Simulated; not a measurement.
# N: a changed input and its effect

System: N (Fm-3m, 1 atom in the cell).
Method of run 1: DFT PBE+D3(BJ), scalar-relativistic, plane waves, PAW, no spin polarisation.

The structure derives from a Materials Project entry. Text and figures count atoms from 1; the logs count them from 0 in places.

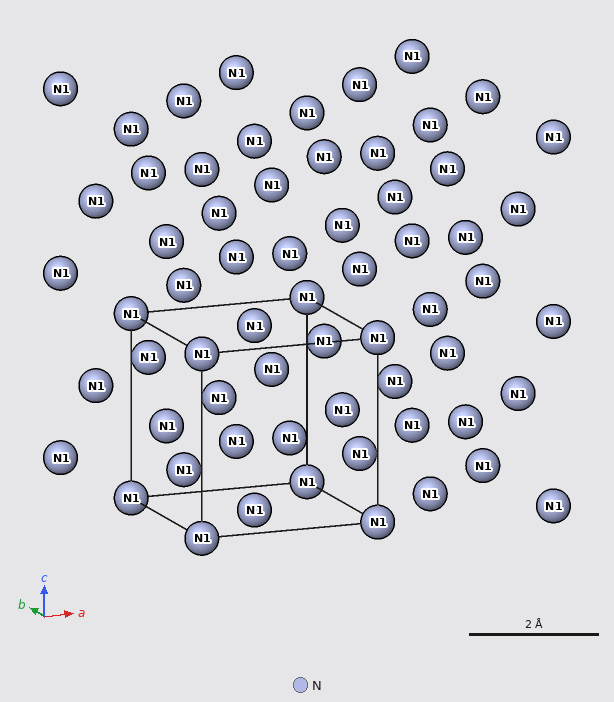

Fig. 1: The input geometry (ball-and-stick view of the cell 4 times as large as that of the calculation, set on its symmetry axes, repeated 2 × 2 × 2, seen slightly off an axis; atoms are numbered from 1 in the order of the input).

Input, run 1:
```yaml
crystal:
  lattice:
    - [0.0, 1.4761181795, 1.4761181795]
    - [1.4761181795, 0.0, 1.4761181795]
    - [1.4761181795, 1.4761181795, 0.0]
  atoms:
    - { symbol: "N", position: [0.0, 0.0, 0.0] }
basis:
  ecutwfc: 420
kpoints:
  mp_grid: { grid: [26, 26, 26] }
hamiltonian:
  xc: pbe
  dispersion: d3bj
scf:
  occupations: { method: gaussian, width: 0.15 }
output:
  forces: true
  stress: true
  eigenvalues: true
```

Launched with:
```bash
dft run input.yaml --threads 1 --pin off --max-ram 1228MiB --backend cpu --events-out ev --progress --plain --runs-dir out
```

Hardware: 1 thread of an x86-64 CPU, shared host.

Output, shortened to warnings, some set-up lines, iterations and results (run 1):
```
WARN: dispersion: an atom stands within reach of a switch of its C6 between two reference coordination numbers of its element: through that C6 alone, e_disp changes by 0.025 eV or more while the distances to its neighbours run over a stretch of 0.05 Å that contains this geometry (sites counted from 0 in the run's list of atoms or, in a supercell that it derives, in that cell's: here a list of 1) …
Basis set: ecut = 420 eV, 137 PW (Γ), exchange–correlation on 30×30×30 points (8 copies of the dense FFT grid, shifted against one another)
Symmetry: 48 space group operations
k-points: 511 of 17576
Initial density: superposition of atomic densities (neutral atoms: chi_scale 0, normalization atom), corrected by the library's trained network
[...]
SCF iter   1: F=—  HF=-379.510171 eV  |F-HF|=—  |Δ(HF+E_count)|=         —  Δρ=2.97e-3  dr2=2.58e-4  ethr=1.77e-3  ⟨swp⟩=5.0  Hψ=25511  notcnv=0
SCF iter   2: F=—  HF=-379.510026 eV  |F-HF|=—  |Δ(HF+E_count)|=   1.45e-4  Δρ=2.26e-3  dr2=1.80e-4  ethr=5.16e-6  ⟨swp⟩=1.7  Hψ=8372  notcnv=0
SCF iter   3: F=—  HF=-379.510079 eV  |F-HF|=—  |Δ(HF+E_count)|=   5.37e-5  Δρ=1.61e-3  dr2=8.86e-5  ethr=3.60e-6  ⟨swp⟩=2.1  Hψ=4612  notcnv=0
SCF iter   4: F=—  HF=-379.510058 eV  |F-HF|=—  |Δ(HF+E_count)|=   2.10e-5  Δρ=1.07e-3  dr2=4.09e-5  ethr=1.77e-6  ⟨swp⟩=1.0  Hψ=3346  notcnv=0
SCF iter   5: F=-379.510040 eV  HF=-379.510040 eV  |F-HF|=2.44e-8  |Δ(HF+E_count)|=   1.81e-5  Δρ=3.67e-5  dr2=4.07e-8  ethr=8.18e-7  ⟨swp⟩=2.0  Hψ=4416  notcnv=0
SCF iter   6: F=-379.510040 eV  HF=-379.510040 eV  |F-HF|=7.59e-9  |Δ(HF+E_count)|=   7.25e-9  Δρ=1.89e-5  dr2=1.35e-8  ethr=8.13e-10  ⟨swp⟩=3.0  Hψ=13482  notcnv=0
SCF 1 converged in 6 iterations: F = -379.510040 eV  dr2 = 1.35e-8
SCF converged after 6 iterations
Free energy (F): -379.510040 eV
Harris-Foulkes:  -379.510040 eV  (|F-HF|=7.59e-9)
Internal energy: -379.503435 eV  (E = F + TS)
E sigma→0 (E₀):  -379.506738 eV
Entropy (-TS):   -0.006606 eV (-6.606 meV/atom)
Fermi energy:    11.043464 eV
--- Per-component energies (eV) ---
  E_band       = 13.721973
  E_kinetic    = 122.160381
  E_local      = -107.443582  (includes V_loc(G=0)·N_el)
  E_nonlocal   = 48.310247
  E_hartree    = 20.933924
  E_xc         = -58.673068
  E_vxc        = -74.544949  (∫ρ·V_xc dr)
  E_paw        = -125.065396  (= ΣΔE_a)
  E_vpaw       = -16.629074  (= ΣTr[D̂ρ^β])
  E_aug_tail   = 0.000077  (compensation charges beyond the density's cutoff)
  E_ewald      = -279.535496
  E_disp       = -0.190521  (pairwise vdW)
  E_smearing   = -0.006606  (= −TS)
  E_closure    = 0.000000  (closes the sum)
  Σ components = -379.510040   (vs F -379.510040, Δ=0.00e0)
--- Forces (eV/Å), atoms counted from 1 ---
  atom   1  N     -0.00000000     0.00000000     0.00000000
  max |Σ_I F_I| component: 6.68e-33 eV/Å
--- Stress (GPa, compression-positive) ---
       45.074954      -0.000000      -0.000000
        0.000000      45.074954      -0.000000
       -0.000000       0.000000      45.074954
  P = ⅓ Tr σ = 45.0750 GPa (450.750 kbar)
```

The input of run 2 differs as follows (lines with − go, lines with + come):
```diff
+  ecutrho_ratio: 2
+  max_iter: 50
```

What does this change do to the results?

The free energy of run 2 is 0.13 meV per atom lower, which comes mainly from the change of cutoff or grids; a solver setting shouldn't move a converged energy. The pressure goes from 45.07 to 45.36 GPa. The number of SCF iterations is the same.

Output, shortened to warnings, some set-up lines, iterations and results (run 2):
```
Warning: basis.ecutrho_ratio = 2 (ecutrho = 840 eV) is below the records' recommended 1680 eV
WARN: dispersion: an atom stands within reach of a switch of its C6 between two reference coordination numbers of its element: through that C6 alone, e_disp changes by 0.025 eV or more while the distances to its neighbours run over a stretch of 0.05 Å that contains this geometry (sites counted from 0 in the run's list of atoms or, in a supercell that it derives, in that cell's: here a list of 1) …
Basis set: ecut = 420 eV, 137 PW (Γ), exchange–correlation on 24×24×24 points (8 copies of the dense FFT grid, shifted against one another)
Symmetry: 48 space group operations
k-points: 511 of 17576
Initial density: superposition of atomic densities (neutral atoms: chi_scale 0, normalization atom), corrected by the library's trained network
[...]
SCF iter   1: F=—  HF=-379.510360 eV  |F-HF|=—  |Δ(HF+E_count)|=         —  Δρ=2.85e-3  dr2=2.56e-4  ethr=1.77e-3  ⟨swp⟩=5.0  Hψ=25500  notcnv=0
SCF iter   2: F=—  HF=-379.510169 eV  |F-HF|=—  |Δ(HF+E_count)|=   1.91e-4  Δρ=2.22e-3  dr2=1.79e-4  ethr=5.12e-6  ⟨swp⟩=1.7  Hψ=8377  notcnv=0
SCF iter   3: F=—  HF=-379.510207 eV  |F-HF|=—  |Δ(HF+E_count)|=   3.87e-5  Δρ=1.60e-3  dr2=8.73e-5  ethr=3.58e-6  ⟨swp⟩=2.1  Hψ=4611  notcnv=0
SCF iter   4: F=—  HF=-379.510187 eV  |F-HF|=—  |Δ(HF+E_count)|=   2.06e-5  Δρ=1.07e-3  dr2=4.08e-5  ethr=1.75e-6  ⟨swp⟩=1.0  Hψ=3346  notcnv=0
SCF iter   5: F=-379.510169 eV  HF=-379.510169 eV  |F-HF|=2.12e-8  |Δ(HF+E_count)|=   1.80e-5  Δρ=3.46e-5  dr2=3.56e-8  ethr=8.15e-7  ⟨swp⟩=2.0  Hψ=4417  notcnv=0
SCF iter   6: F=-379.510169 eV  HF=-379.510169 eV  |F-HF|=8.26e-9  |Δ(HF+E_count)|=   4.94e-9  Δρ=1.97e-5  dr2=1.47e-8  ethr=7.11e-10  ⟨swp⟩=3.0  Hψ=13495  notcnv=0
SCF 1 converged in 6 iterations: F = -379.510169 eV  dr2 = 1.47e-8
SCF converged after 6 iterations
Free energy (F): -379.510169 eV
Harris-Foulkes:  -379.510169 eV  (|F-HF|=8.26e-9)
Internal energy: -379.503563 eV  (E = F + TS)
E sigma→0 (E₀):  -379.506866 eV
Entropy (-TS):   -0.006606 eV (-6.606 meV/atom)
Fermi energy:    11.043401 eV
--- Per-component energies (eV) ---
  E_band       = 13.721904
  E_kinetic    = 122.159948
  E_local      = -107.446673  (includes V_loc(G=0)·N_el)
  E_nonlocal   = 48.310921
  E_hartree    = 20.934032
  E_xc         = -58.672276
  E_vxc        = -74.544236  (∫ρ·V_xc dr)
  E_paw        = -125.065635  (= ΣΔE_a)
  E_vpaw       = -16.629327  (= ΣTr[D̂ρ^β])
  E_aug_tail   = 0.002139  (compensation charges beyond the density's cutoff)
  E_ewald      = -279.535496
  E_disp       = -0.190521  (pairwise vdW)
  E_smearing   = -0.006606  (= −TS)
  E_closure    = 0.000000  (closes the sum)
  Σ components = -379.510169   (vs F -379.510169, Δ=0.00e0)
--- Forces (eV/Å), atoms counted from 1 ---
  atom   1  N     -0.00000000     0.00000000    -0.00000000
  max |Σ_I F_I| component: 3.17e-24 eV/Å
--- Stress (GPa, compression-positive) ---
       45.361914      -0.000000      -0.000000
       -0.000000      45.361914      -0.000000
       -0.000000       0.000000      45.361914
  P = ⅓ Tr σ = 45.3619 GPa (453.619 kbar)
settings of this run that can trade accuracy for cost: basis.ecutrho_ratio < 4. Do not mix this run's numbers with those of runs without the same settings; the input reference describes each key
```

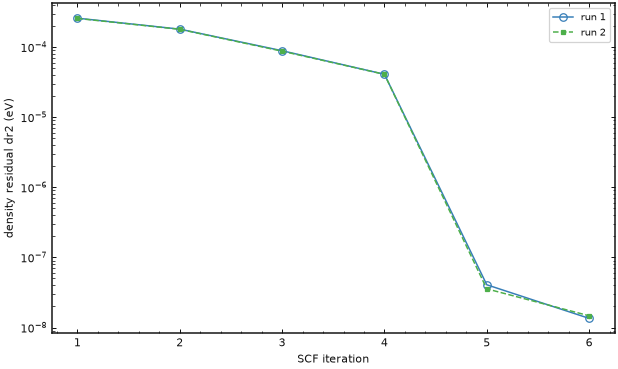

Fig. 2: Convergence of the two runs: density residual dr2 against the SCF iteration. Run 1 takes 6 iterations in all, and run 2 takes 6.

The two runs side by side:

```csv
quantity,run 1,run 2
outcome,converged,converged
free energy per atom (eV),−379.5100,−379.5102
"energy per atom, smearing taken to zero (eV)",−379.5067,−379.5069
gap on the mesh (eV),0.00,0.00
pressure (GPa),45.07,45.36
largest force (eV/Å),0.000,0.000
SCF iterations,6,6
irreducible k-points,511,511
plane waves at Γ,137,137
wall time (shared host),3 s,3.2 s
```

For run 1: The cell holds an odd number of electrons but the run has no spin polarisation. The cell is under a pressure of 45 GPa at this level, so it is not at its volume of zero pressure. For run 2: A setting was made wrong on purpose: a density cutoff below the usual four times the waves' (`basis.ecutrho_ratio`). It hardly changed the energy here: the run converged to that of the sound run within 1 meV per atom. Warnings: the cutoff is below the recommended one.
